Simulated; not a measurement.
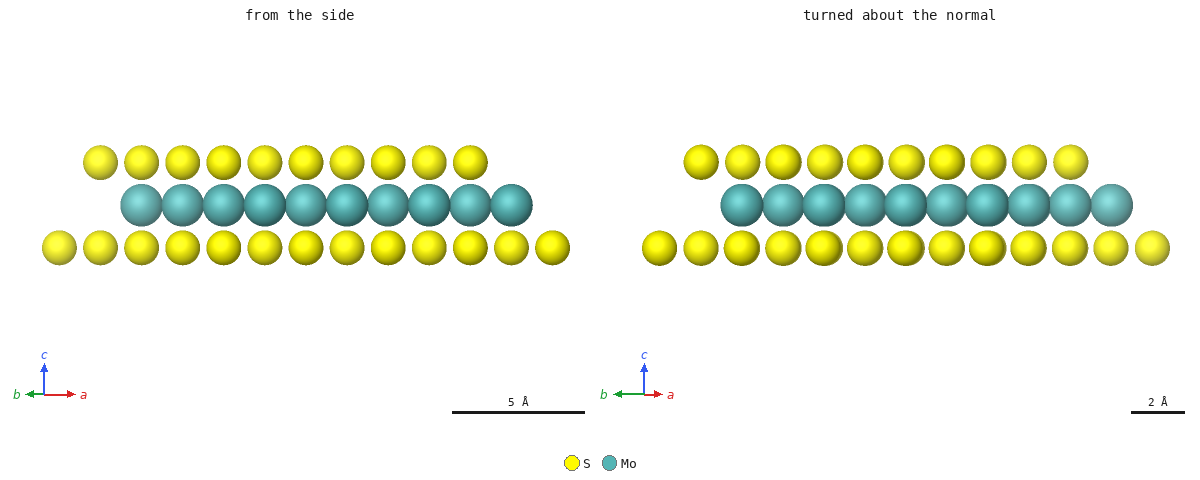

A spheres-only picture of a periodic sheet, seen from the side and turned about the normal. The surface normal points up in side views; the vacuum is left out. 4×4 cells are drawn in the plane, with atoms at the edges repeated.

The cell holds 1 Mo, 2 S.

Which atoms form the outer planes?

Answer. The top face ends in S, the bottom face in S. The two faces are alike.

How thick is it?

Answer. About 3.2 Å from the lowest to the highest atom.

How are the atomic planes stacked?

Answer. Three planes: S / Mo / S.

It goes back to a structure based on an entry of the Crystallography Open Database, from which a slab or single sheet was cut. The cell was then strained or its atoms displaced on purpose. The atoms were relaxed in a fixed cell with the program, DFT PBE+D3(BJ), scalar-relativistic, plane waves, PAW.

The PBE+D3(BJ) relaxation behind this (3 atoms in its input) took 55 s of wall time on 2 threads of Intel Xeon Platinum 8259CL (Skylake/Cascade Lake), with a peak memory of 0.8 GiB. The host was shared with other jobs. The program was a development build.
